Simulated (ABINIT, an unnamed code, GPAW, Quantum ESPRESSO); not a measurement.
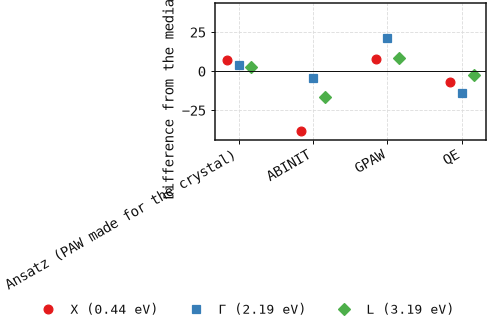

Lowest conduction level at each named k point, counted from the valence-band top at Γ, for rocksalt MgTe, space group Fm-3m, 2 atoms in the primitive cell; cubic a = 5.945 Å. Four programs ran PBE (no spin polarisation, no spin-orbit coupling) on the same cell and 6×6×6 k mesh. The plot shows each result less the median of the plane-wave and all-electron runs, which the legend gives.

What spread should one expect between these programs?

The plane-wave and all-electron programs (GPAW, Quantum ESPRESSO, ABINIT and the unnamed code (PAW made for the crystal)) agree within 46 meV at these points; their potentials differ as well, also in the shells treated as valence.

```csv
program,kind,valence electrons,X (eV),Γ (eV),L (eV)
unnamed code (PAW made for the crystal),all-electron,–,0.448,2.195,3.189
ABINIT,plane waves,16,0.403,2.187,3.170
GPAW,plane waves,16,0.449,2.212,3.195
Quantum ESPRESSO,plane waves,26,0.434,2.177,3.184
```

Settings. PAW data sets made for the crystal, Fermi-Dirac smearing of 0.05 eV (unnamed code). JTH PAW PBE v2.0, 381 eV cutoff, Fermi-Dirac smearing of 0.05 eV (ABINIT 10.8.3 (patched build)). GPAW PAW data sets (gpaw-data 1.2.1), 600 eV cutoff, Fermi-Dirac smearing of 0.05 eV (GPAW). SG15 PBE 1.2, 952 eV cutoff, Fermi-Dirac smearing of 0.05 eV (Quantum ESPRESSO).

Spin-orbit coupling is left out, which matters for Te. LDA, GGA and most meta-GGA functionals understate gaps. The usual form of MgTe is wurtzite or NiAs-type.

Wall time with 2 atoms in the input: PBE single point in the unnamed code, 4.2 s on one thread. The hosts were shared with other jobs. The unnamed code was a development build. Quantum ESPRESSO was version 7.5.
